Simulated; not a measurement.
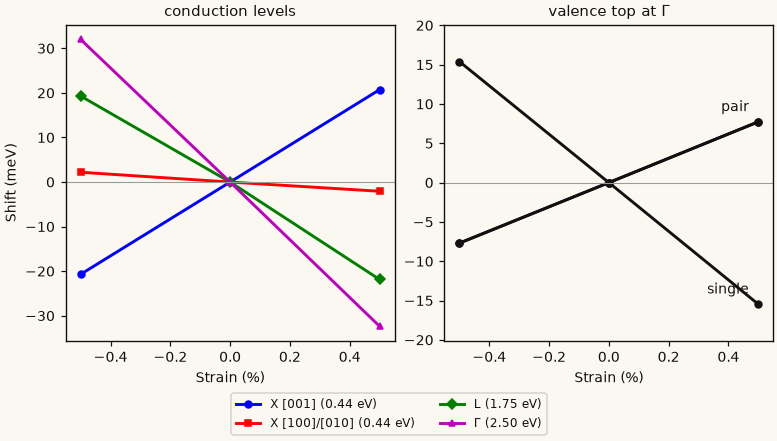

Shifts of the lowest conduction level at the points named, against the centre of the valence top at Γ (unstrained energies in the legend), and the splitting of that top about its centre. Directions are on the cubic axes.

System: antifluorite-type Mg2Si, space group Fm-3m (No. 225), 3 atoms in the primitive cell, in a cell relaxed beforehand; cubic a = 6.339 Å. Here the cell is stretched along z by ±0.5 %, with x and y held, and the atoms are carried along without relaxing. r2SCAN, built-in PAW set, no spin polarisation, no spin-orbit coupling, 6×6×6 k mesh, 500 eV cutoff.

**How fast does each conduction level move?**

For each 1 % of strain: +41 meV at X [001], −4 meV at X [100]/[010], −41 meV at L and −64 meV at Γ.

**What shear deformation potential follows for the X valleys?**

For the X valleys E[001] − E[100] = Ξu (εzz − εxx), and the splitting is +46 meV for 1 %, so Ξu = 4.6 eV.

**How does the valence top split?**

The threefold valence top splits at 46 meV for each 1 % of strain; under tension the single level lies below the pair. With E(single) − E(pair) = 3b (εzz − εxx), b = −1.54 eV.

The PAW data sets were made with another functional. LDA, GGA and most meta-GGA functionals understate gaps. Spin-orbit coupling, left out here, splits this threefold top even without strain.

Cost: 3 timed runs behind this (inputs of 3 atoms) needed 2.8 to 4.1 s of wall time each, on 2 threads of Arm Neoverse V1. Launch command: `dft run input.yaml --threads 2 --pin off --max-ram 6144MiB --backend cpu --events-out ev --progress --plain --runs-dir out`. The hosts were shared with other jobs. The program was a development build.
